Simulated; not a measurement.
# Calculations on SnS and related structures

## 1. Relaxation

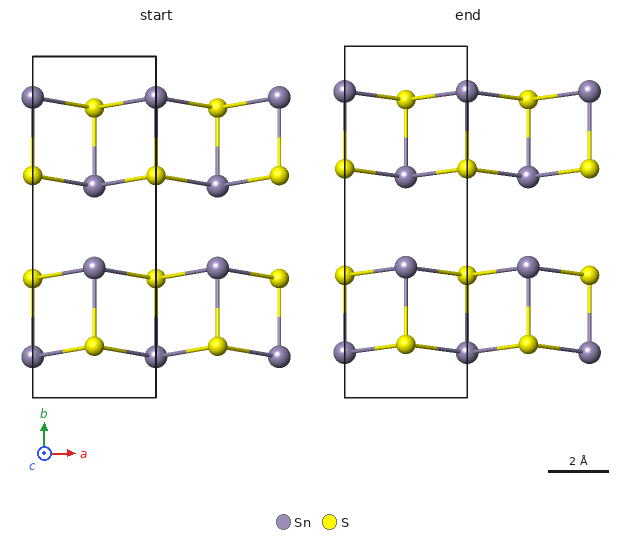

The structure of crystalline SnS (set up in Cmcm) before (left) and after (right) a relaxation, at one scale.

The picture is a ball-and-stick view of the conventional cell (2 times the calculation's cell), repeated 2 × 1 × 1 with one cell outlined, seen along the c axis. Lengths and directions refer to the drawn axes.

All numbers below come from DFT PBE, scalar-relativistic, plane waves, PAW.

Input
```yaml
crystal:
  lattice:
    - [2.074, -5.74, 0.0]
    - [2.074, 5.74, 0.0]
    - [0.0, 0.0, 4.177]
  atoms:
    - { symbol: Sn, position: [0.88, 0.12, 0.25] }
    - { symbol: Sn, position: [0.12, 0.88, 0.75] }
    - { symbol: S, position: [0.651, 0.349, 0.25] }
    - { symbol: S, position: [0.349, 0.651, 0.75] }
basis:
  ecutwfc: 420
kpoints:
  mp_grid: { grid: [8, 8, 8] }
hamiltonian:
  xc: pbe
scf:
  occupations: { method: gaussian, width: 0.02 }
output:
  forces: true
  stress: true
  eigenvalues: true
  write_density: true
  write_potential: true
  elf: true
  volumetric_format: npy
relax:
  adjacent_minimum: "off"
  f_tol: 0.005
  max_steps: 80
  cell: { stress_tol: 0.05 }
```

Launched with:
```bash
dft run input.yaml --threads 1 --pin off --max-ram 2560MiB --backend cpu --events-out ev --progress --plain --runs-dir out
```

What changed between the two?

The energy falls by 49.1 meV per cell of the calculation in 4 accepted moves (5 points after the start). Largest force component: 0.42 eV/Å at the start, 0.0019 eV/Å at the end. The pressure goes from −1.38 to 0.00 GPa. At 1 point the geometry stayed and the basis and grid were re-selected for the new cell (energy shift of 0.2 meV per cell of the calculation at most each time). The largest moves relative to the cell, 0.098 Å, are those of Sn1 and Sn2. Sn1 goes along +b. By element the largest moves are Sn 0.098 Å, S 0.008 Å. The drawn cell changes as follows: a 4.148 → 4.118 Å (−0.7 %), b 11.480 → 11.820 Å (+3.0 %), c 4.177 → 4.119 Å (−1.4 %); the volume changes by +0.8 %. Near-neighbour distances that change, for instance: Sn1–S4 2.965 → 2.925 Å, Sn1–S3 2.629 → 2.600 Å. Among the angles between lasting bonds that change: S4–Sn1–S4 166.2° → 169.2°, Sn1–S4–Sn1 166.2° → 169.2°. The space group stays Cmcm (No. 63). Cost: 31 s on 1 thread of AMD EPYC 9R45 96-Core Processor (Zen 5) (shared host), peak memory 0.59 GiB.

## 2. Relaxation

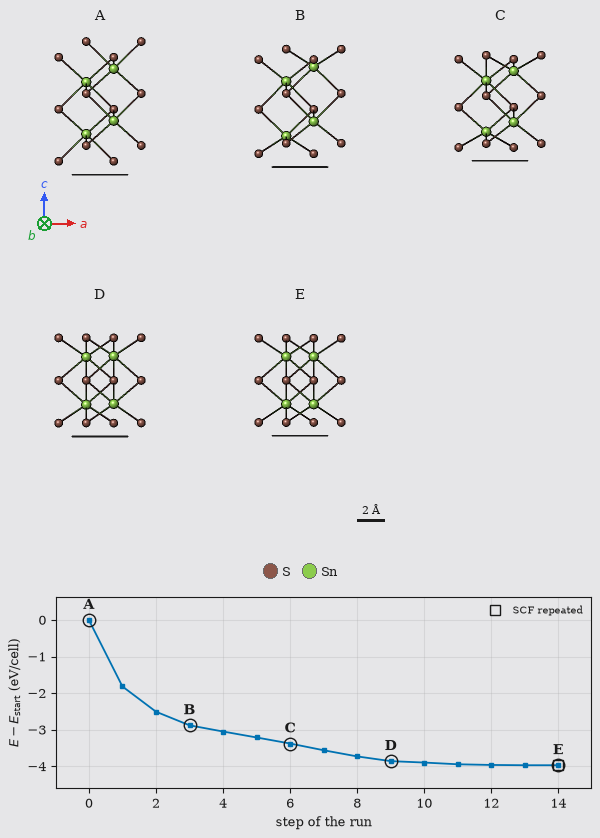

Frames of a relaxation of a slab of composition Sn₂S₃ (cut from the Cmcm phase), marked on the history of the run. A ball-and-stick model of the cell of the calculation, outlined in the plane, without the vacuum, seen along the b axis.

Case: (1 1 0) slab, atoms relaxed. The slab is the (1 1 0) face of SnS.

Method: DFT PBE, scalar-relativistic, plane waves, PAW.

Input file:
```yaml
crystal:
  lattice:
    - [4.1190738607, 0.0, 0.0]
    - [0.0, 6.2582598106, 0.0]
    - [0.0, 0.0, 23.9577123908]
  atoms:
    - { symbol: S, position: [0.75, 0.6211734468, 0.3130515918] }
    - { symbol: S, position: [0.25, 0.1623209674, 0.3623034467] }
    - { symbol: Sn, position: [0.25, 0.5546505407, 0.3980108249] }
    - { symbol: Sn, position: [0.75, 0.0123382877, 0.4396666943] }
    - { symbol: S, position: [0.75, 0.404667861, 0.4753740726] }
    - { symbol: S, position: [0.25, 0.9458153816, 0.5246259274] }
    - { symbol: Sn, position: [0.25, 0.3381449549, 0.5603333057] }
    - { symbol: Sn, position: [0.75, 0.7958327019, 0.6019891751] }
    - { symbol: S, position: [0.75, 0.1881622752, 0.6376965533] }
    - { symbol: S, position: [0.25, 0.7293097958, 0.6869484082] }
basis:
  ecutwfc: 420
kpoints:
  mp_grid: { grid: [9, 6, 1] }
hamiltonian:
  xc: pbe
scf:
  occupations: { method: gaussian, width: 0.05 }
output:
  forces: true
  eigenvalues: true
  write_density: true
  write_potential: true
  elf: true
  volumetric_format: npy
relax:
  adjacent_minimum: "off"
  f_tol: 0.02
  max_steps: 60
efield:
  axis: 3
  dipole_correction: true
  ramp_width: 0.04
```

Run as
```bash
dft run input.yaml --threads 1 --pin off --max-ram 2560MiB --backend cpu --events-out ev --progress --plain --runs-dir out
```

**Describe the path.**

The largest moves relative to the layer's centre, 1.58 Å, are those of S1 and S10. S10 goes at 32° to the normal (−c side). By element the largest moves are S 1.58 Å, Sn 0.72 Å. The cell stays as it was. Near-neighbour distances that change, for instance: S1–Sn4 3.898 → 2.556 Å, S5–Sn8 3.898 → 2.699 Å, S1–Sn3 2.925 → 2.655 Å, S6–Sn7 2.600 → 2.699 Å. New bonds form, among them: S1–Sn4 (3.90 → 2.56 Å), S5–Sn8 (3.90 → 2.70 Å), Sn3–S6 (3.90 → 2.70 Å), Sn7–S10 (3.90 → 2.56 Å). Among the angles between lasting bonds that change: Sn8–S10–Sn8 89.5° → 101.7°, S10–Sn8–S10 89.5° → 101.7°, Sn7–S6–Sn8 95.4° → 83.2°. Over 13 accepted moves (14 points after the start) the energy falls by 3.969 eV per cell of the calculation. The largest force component goes from 2 to 0.011 eV/Å. 1 step only repeated the SCF at the same geometry. From step 0 to 3: S atoms move most (0.57 Å), energy −2.878 eV per cell of the calculation. From step 3 to 6: S atoms move most (0.59 Å), energy −0.498 eV per cell of the calculation. From step 6 to 9: Sn atoms move most (0.57 Å), energy −0.481 eV per cell of the calculation. From step 9 to 14: S atoms move most (0.27 Å), energy −0.112 eV per cell of the calculation.

```
step  E − E(0), meV/atom  largest force component, eV/Å                         note
   0                0.00                         2.0407                             
   1             -181.66                         1.6032                             
   2             -250.61                         0.5755                             
   3             -287.80                         0.2819                             
   4             -304.78                         0.2722                             
   5             -321.04                         0.2435                             
   6             -337.58                         0.2650                             
   7             -355.97                         0.2098                             
   8             -372.80                         0.2369                             
   9             -385.70                         0.2560                             
  10             -389.58                         0.2505                             
  11             -394.27                         0.2214                             
  12             -396.14                         0.1212                             
  13             -396.89                         0.0106                             
  14             -396.89                         0.0107  same geometry, SCF repeated
```

## 3. A change

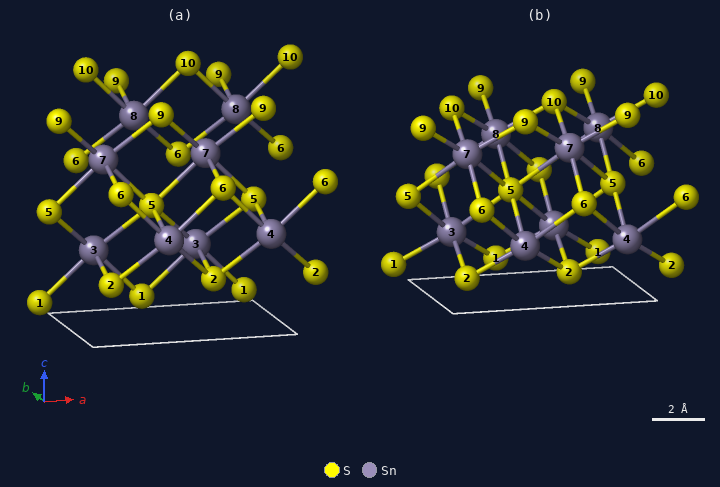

Left: a (1 1 0) slab of SnS as cut from the relaxed bulk. Right: the same structure after one change, at the same scale. The picture is a ball-and-stick view of the 2 × 1 repeat of the cell, outlined in the plane, without the vacuum, seen slightly off an axis.

Theory: DFT PBE, scalar-relativistic, plane waves, PAW. (plane-wave cutoff 420 eV; occupations gaussian; no spin polarisation) The k-mesh is chosen for each cell (10×10×10, 9×6×1). Smearing widths differ between the runs.

The atoms of the slab are relaxed at the bulk's in-plane cell.

### What does the change do?

The slab isn't stoichiometric; relaxing it gains 1.236 J/m². The top spacing, between the S and S planes, goes from 1.18 to 0.00 Å (−100.1 %), the bottom one (S to S) from 1.18 to 0.00 Å (−100.1 %). The work function of the top face goes from 6.71 to 5.21 eV. The cell stays as it was. The largest moves relative to the layer's centre, 1.58 Å, are those of S1 and S10. S10 goes at 32° to the normal (−c side). By element the largest moves are S 1.58 Å, Sn 0.72 Å. Near-neighbour distances before and after: S–Sn 3.898 → 2.556 to 2.699 Å, S–Sn 2.925 → 2.655 to 2.938 Å, S–Sn 2.600 → 2.557 to 2.699 Å. New contacts form: S1–Sn4 (3.90 → 2.56 Å), S5–Sn8 (3.90 → 2.70 Å), Sn3–S6 (3.90 → 2.70 Å).
